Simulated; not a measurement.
System: YB₆, space group Pm-3m (No. 221).

The cell holds 7 atoms.

How it was computed, with an electronic-structure code: volume and cell lengths of one structure relaxed by several density functionals; plane waves with PAW datasets, Γ-centred k mesh. All runs: no spin polarisation.

```tsv
setting	value
occupations	Gaussian
smearing width	0.1 eV
```

The space group named is that of the starting cell.

What does the calculation give for the volume by functional? The cases: LDA; PBE+D3(BJ); PBE.

LDA gives 9.425 Å³/atom, PBE+D3(BJ) 9.613 Å³/atom and PBE 9.830 Å³/atom.

```tsv
functional	volume (Å³/atom)
LDA	9.425
PBE+D3(BJ)	9.613
PBE	9.830
```

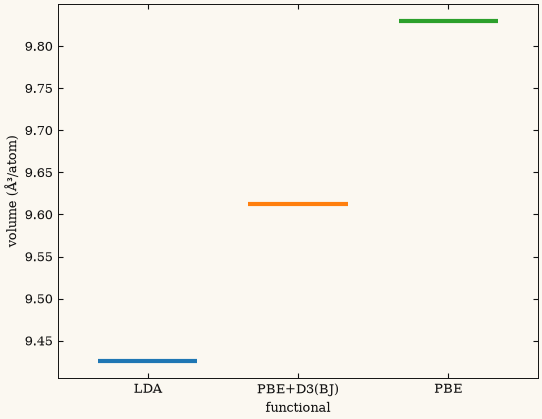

Timing: 3 of the runs behind this (inputs of 7 atoms) took 10 to 22 s of wall time each, on 2 threads of Arm Neoverse V1. The hosts were shared, so the times are rough. The program was a development build.
